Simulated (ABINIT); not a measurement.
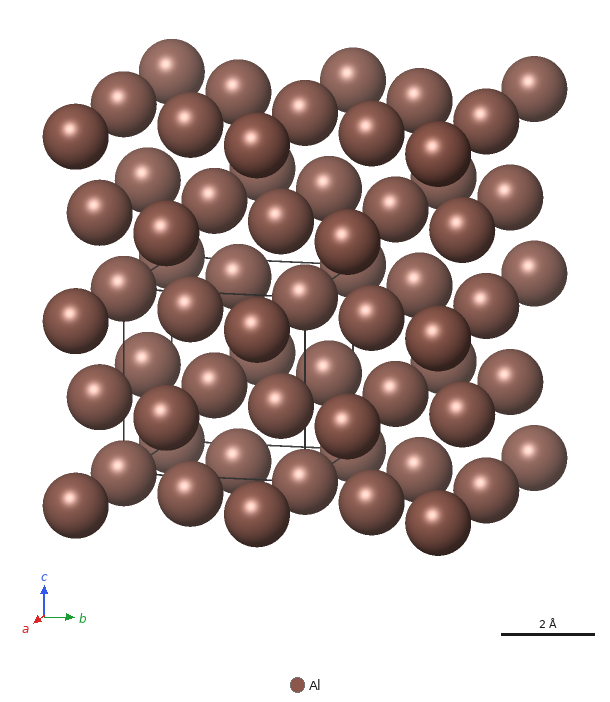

The structure as given in the input (spheres-only view of the cell 4 times as large as that of the calculation, set on its symmetry axes, repeated 2 × 2 × 2, seen slightly off an axis).

## Single-point calculation of Al

- system: Al (Fm-3m, 1 atom in the cell)
- method: Kohn-Sham DFT of a periodic cell, LDA, JTH PAW LDA v2.0, no spin polarisation (ABINIT 10.8.3)

The structure derives from an entry of the Crystallography Open Database.

**Output**
```
.Version 10.8.3 of ABINIT
 Symmetries : space group Fm -3 m (#225); Bravais cF (face-center cubic)
================================================================================
 Values of the parameters that define the memory need of the present run
     intxc =       0    ionmov =       0      iscf =      17    lmnmax =       8
     lnmax =       4     mgfft =      24  mpssoang =       2    mqgrid =    3001
     natom =       1  nloc_mem =       2    nspden =       1   nspinor =       1
    nsppol =       1      nsym =      48    n1xccc =       1    ntypat =       1
    occopt =       3   xclevel =       1
       mpw =         488          nfft =       13824          nkpt =           8
 PAW method is used; the additional fine FFT grid is defined by:
   mgfftf=        32    nfftf =     32768
================================================================================
================================================================================

--------------------------------------------------------------------------------
------------- Echo of variables that govern the present computation ------------
--------------------------------------------------------------------------------
 -outvars: echo values of preprocessed input variables --------
            acell      5.4112434080E+00  5.4112434080E+00  5.4112434080E+00 Bohr
              amu      2.69815390E+01
             ecut      2.00000000E+01 Hartree
           enunit           2
              ixc           7
         kptrlatt        4    0    0      0    4    0      0    0    4
          kptrlen      2.16449736E+01
            natom           1
            nband           6
            ngfft          24      24      24
          ngfftdg          32      32      32
             nkpt           8
            nstep         100
             nsym          48
           ntypat           1
           occopt           3
        pawecutdg      4.00000000E+01 Hartree
           prtden           0
        prtebands           0
           prteig           0
            prtwf           0
            rprim      0.0000000000E+00  7.0710678120E-01  7.0710678120E-01
                       7.0710678120E-01  0.0000000000E+00  7.0710678120E-01
                       7.0710678120E-01  7.0710678120E-01  0.0000000000E+00
          spgroup         225
           tolvrs      1.00000000E-09
           tsmear      1.83747000E-03 Hartree
            typat      1
           useylm           1
            znucl       13.00000

================================================================================

 chkinp: Checking input parameters for consistency.

================================================================================
== DATASET  1 ==================================================================

--- !DatasetInfo
iteration_state: {dtset: 1, }
dimensions: {natom: 1, nkpt: 8, mband: 6, nsppol: 1, nspinor: 1, nspden: 1, mpw: 488, }
cutoff_energies: {ecut:  20.0, pawecutdg:  40.0, }
electrons: {nelect:   3.00000000E+00, charge:   0.00000000E+00, occopt:   3.00000000E+00, tsmear:   1.83747000E-03, }
meta: {optdriver: 0, ionmov: 0, optcell: 0, iscf: 17, paral_kgb: 0, }
...

 Exchange-correlation functional for the present dataset will be:
  LDA: Perdew-Wang 92 LSD fit to Ceperley-Alder data - ixc=7
  J.P.Perdew and Y.Wang, PRB 45, 13244 (1992)

 Real(R)+Recip(G) space primitive vectors, cartesian coordinates (Bohr,Bohr^-1):
 R(1)=  0.0000000  3.8263269  3.8263269  G(1)= -0.1306736  0.1306736  0.1306736
 R(2)=  3.8263269  0.0000000  3.8263269  G(2)=  0.1306736 -0.1306736  0.1306736
 R(3)=  3.8263269  3.8263269  0.0000000  G(3)=  0.1306736  0.1306736 -0.1306736
 Unit cell volume ucvol=  1.1204080E+02 bohr^3
 Angles (23,13,12)=  6.00000000E+01  6.00000000E+01  6.00000000E+01 degrees

 Coarse grid specifications (used for wave-functions):

 getcut: wavevector=  0.0000  0.0000  0.0000  ngfft=  24  24  24
         ecut(hartree)=     20.000   => boxcut(ratio)=   2.20310

 getcut : COMMENT -
  Note that boxcut > 2.2 ; recall that boxcut=Gcut(box)/Gcut(sphere) = 2
  is sufficient for exact treatment of convolution.
  Such a large boxcut is a waste : you could raise ecut
  e.g. ecut=   24.268230 Hartrees makes boxcut=2

 Fine grid specifications (used for densities):

 getcut: wavevector=  0.0000  0.0000  0.0000  ngfft=  32  32  32
         ecut(hartree)=     40.000   => boxcut(ratio)=   2.07710

--- Pseudopotential description ------------------------------------------------
- pspini: atom type   1  psp file is ./Al.LDA_PW-JTH.xml
 Pseudopotential format is: paw10
 basis_size (lnmax)=  4 (lmn_size=  8), orbitals=   0   0   1   1
 Spheres core radius: rc_sph= 1.90363307
 Shapefunction is SIN type: shapef(r)=[sin(pi*r/rshp)/(pi*r/rshp)]**2
 Radius for shape functions =  1.60786206
 Compensation charge density is not taken into account in XC energy/potential

  -1.37904023E+01                                ecore*ucvol(ha*bohr**3)
--------------------------------------------------------------------------------

================================================================================

--- !BeginCycle
iteration_state: {dtset: 1, }
solver: {iscf: 17, nstep: 100, nline: 4, wfoptalg: 10, }
tolerances: {tolvrs: 1.00E-09, }
...

     iter   Etot(hartree)      deltaE(h)  residm     nres2
 ETOT  1  -2.1160630583620    -2.116E+00 1.448E-01 3.676E-01
 ETOT  2  -2.1200338594907    -3.971E-03 1.505E-03 7.540E-02
 ETOT  3  -2.1198857158563     1.481E-04 1.023E-03 4.599E-04
 ETOT  4  -2.1198827039145     3.012E-06 5.680E-04 4.967E-05
 ETOT  5  -2.1198824284974     2.754E-07 6.685E-04 7.541E-08
 ETOT  6  -2.1198824284313     6.614E-11 1.656E-04 6.440E-09
 ETOT  7  -2.1198824283771     5.416E-11 1.589E-04 1.005E-10

 At SCF step    7       nres2   =  1.00E-10 < tolvrs=  1.00E-09 =>converged.

 Cartesian components of stress tensor (hartree/bohr^3)
  sigma(1 1)=  1.07341309E-04  sigma(3 2)=  0.00000000E+00
  sigma(2 2)=  1.07341309E-04  sigma(3 1)=  0.00000000E+00
  sigma(3 3)=  1.07341309E-04  sigma(2 1)=  0.00000000E+00

--- !ResultsGS
iteration_state: {dtset: 1, }
comment   : Summary of ground state results
lattice_vectors:
- [  0.0000000,   3.8263269,   3.8263269, ]
- [  3.8263269,   0.0000000,   3.8263269, ]
- [  3.8263269,   3.8263269,   0.0000000, ]
lattice_lengths: [   5.41124,    5.41124,    5.41124, ]
lattice_angles: [ 60.000,  60.000,  60.000, ] # degrees, (23, 13, 12)
lattice_volume:   1.1204080E+02
convergence: {deltae:  5.416E-11, res2:  1.005E-10, residm:  1.589E-04, diffor: null, }
etotal    :  -2.11988243E+00
entropy   :   0.00000000E+00
fermie    :   2.98056400E-01
cartesian_stress_tensor: # hartree/bohr^3
- [  1.07341309E-04,   0.00000000E+00,   0.00000000E+00, ]
- [  0.00000000E+00,   1.07341309E-04,   0.00000000E+00, ]
- [  0.00000000E+00,   0.00000000E+00,   1.07341309E-04, ]
pressure_GPa:  -3.1581E+00
xred      :
- [  0.0000E+00,   0.0000E+00,   0.0000E+00, Al]
cartesian_forces: # hartree/bohr
- [ -0.00000000E+00,  -0.00000000E+00,  -0.00000000E+00, ]
force_length_stats: {min:   0.00000000E+00, max:   0.00000000E+00, mean:   0.00000000E+00, }
...

 Integrated electronic density in atomic spheres:
 ------------------------------------------------
 Atom  Sphere_radius  Integrated_density
    1        1.90363          0.74865591

================================================================================

 ----iterations are completed or convergence reached----

 Mean square residual over all n,k,spin=   34.770E-07; max=  15.893E-05
 reduced coordinates (array xred) for    1 atoms
       0.000000000000      0.000000000000      0.000000000000
 rms dE/dt=  0.0000E+00; max dE/dt=  0.0000E+00; dE/dt below (all hartree)
    1       0.000000000000      0.000000000000      0.000000000000

 cartesian coordinates (angstrom) at end:
    1      0.00000000000000     0.00000000000000     0.00000000000000

 cartesian forces (hartree/bohr) at end:
    1     -0.00000000000000    -0.00000000000000    -0.00000000000000
 frms,max,avg= 0.0000000E+00 0.0000000E+00   0.000E+00  0.000E+00  0.000E+00 h/b

 cartesian forces (eV/Angstrom) at end:
    1     -0.00000000000000    -0.00000000000000    -0.00000000000000
 frms,max,avg= 0.0000000E+00 0.0000000E+00   0.000E+00  0.000E+00  0.000E+00 e/A
 length scales=  5.411243407962  5.411243407962  5.411243407962 bohr
              =  2.863506692200  2.863506692200  2.863506692200 angstroms
 Fermi (or HOMO) energy (hartree) =   0.29806   Average Vxc (hartree)=  -0.36368
 Eigenvalues (hartree) for nkpt=   8  k points:
 kpt#   1, nband=  6, wtk=  0.01563, kpt=  0.0000  0.0000  0.0000 (reduced coord)
  -0.08375    0.78409    0.78409    0.78409    0.82939    0.82939
      occupation numbers for kpt#   1
   2.00000    0.00000    0.00000    0.00000    0.00000    0.00000
 prteigrs : prtvol=0 or 1, do not print more k-points.

 Fermi (or HOMO) energy (eV) =   8.11053   Average Vxc (eV)=  -9.89624
 Eigenvalues (   eV  ) for nkpt=   8  k points:
 kpt#   1, nband=  6, wtk=  0.01563, kpt=  0.0000  0.0000  0.0000 (reduced coord)
  -2.27885   21.33608   21.33608   21.33608   22.56886   22.56886
 prteigrs : prtvol=0 or 1, do not print more k-points.

--- !EnergyTerms
iteration_state     : {dtset: 1, }
comment             : Components of total free energy in Hartree
kinetic             :  8.43608687052111E-01
hartree             :  4.75876299565340E-03
xc                  : -1.08204270520999E+00
Ewald energy        : -2.69604242226570E+00
psp_core            : -1.23083751291097E-01
local_psp           :  2.73352825413245E-01
PAW spherical_terms :  6.60358684189568E-01
internal            : -2.11908991911620E+00
'-kT*entropy'       : -7.99077634799115E-04
total_energy        : -2.11988899675100E+00
total_energy_eV     : -5.76851182891967E+01
...

--- !EnergyTermsDC
iteration_state     : {dtset: 1, }
comment             : '"Double-counting" decomposition of free energy'
band_energy         :  4.95288156382779E-01
Ewald energy        : -2.69604242226570E+00
psp_core            : -1.23083751291097E-01
xc_dc               :  2.35450019396952E-02
PAW spherical_terms :  1.81209664492028E-01
internal            : -2.11908335074229E+00
'-kT*entropy'       : -7.99077634799115E-04
total_energy_dc     : -2.11988242837709E+00
total_energy_dc_eV  : -5.76849395546372E+01
...

--- !EnergyTermsWithPAWCore
iteration_state     : {dtset: 1, }
comment             : 'Components of total free energy, including PAW core contributions'
Total energy        : -2.41909166322123E+02
Total energy DC     : -2.41909159753749E+02
Total energy (eV)   : -6.58268376123454E+03
Total energy DC (eV): -6.58268358249998E+03
...

 Cartesian components of stress tensor (hartree/bohr^3)
  sigma(1 1)=  1.07341309E-04  sigma(3 2)=  0.00000000E+00
  sigma(2 2)=  1.07341309E-04  sigma(3 1)=  0.00000000E+00
  sigma(3 3)=  1.07341309E-04  sigma(2 1)=  0.00000000E+00

-Cartesian components of stress tensor (GPa)         [Pressure= -3.1581E+00 GPa]
- sigma(1 1)=  3.15809034E+00  sigma(3 2)=  0.00000000E+00
- sigma(2 2)=  3.15809034E+00  sigma(3 1)=  0.00000000E+00
- sigma(3 3)=  3.15809034E+00  sigma(2 1)=  0.00000000E+00

== END DATASET(S) ==============================================================
================================================================================

 -outvars: echo values of variables after computation  --------
            acell      5.4112434080E+00  5.4112434080E+00  5.4112434080E+00 Bohr
           etotal     -2.1198824284E+00
            fcart     -0.0000000000E+00 -0.0000000000E+00 -0.0000000000E+00
            rprim      0.0000000000E+00  7.0710678120E-01  7.0710678120E-01
                       7.0710678120E-01  0.0000000000E+00  7.0710678120E-01
                       7.0710678120E-01  7.0710678120E-01  0.0000000000E+00
           strten      1.0734130886E-04  1.0734130886E-04  1.0734130886E-04
                       0.0000000000E+00  0.0000000000E+00  0.0000000000E+00
 Calculation completed.
```

The run was set up as follows.

**Input**
```
# Pseudopotentials
pp_dirpath "./"
pseudos "Al.LDA_PW-JTH.xml"

# Structure
acell 2.8635066922 2.8635066922 2.8635066922 Angstrom
rprim
     0.0000000000     0.7071067812     0.7071067812
     0.7071067812     0.0000000000     0.7071067812
     0.7071067812     0.7071067812     0.0000000000
ntypat 1
znucl 13
natom 1
typat 1
xcart
     0.0000000000     0.0000000000     0.0000000000

# Plane-wave basis
ecut 20.0
pawecutdg 40.0

# k points
kptopt 1
ngkpt 4 4 4
nshiftk 1
shiftk 0.0 0.0 0.0

# Exchange and correlation
ixc 7

# Bands and occupations
nband 6
occopt 3
tsmear 0.00183747

# SCF cycle
nstep 100
tolvrs 1.0e-9

# Output
iomode 3
prtwf 0
prtden 0
prteig 0
prtebands 0
enunit 2
```

Launched with:
```bash
abinit run.abi > log 2>&1
```

**Key numbers**

| quantity | value |
| --- | --- |
| outcome | converged |
| space group (tolerance 0.01 Å) | Fm-3m (225) |
| electrons treated | 3 |
| free energy | −57.6849 eV |
| Fermi energy | 8.111 eV |
| gap on the k-point mesh | none (metallic) |
| pressure | −3.16 GPa |
| largest force (length of the vector) | under 0.001 eV/Å |
| hardware | 1 thread of Arm Neoverse V1, 24 GiB of memory available, shared host |
| wall time | 1.1 s |
| peak memory | 0.07 GiB |

The k-point mesh is coarse for a cell of this size, so the results may not be converged.
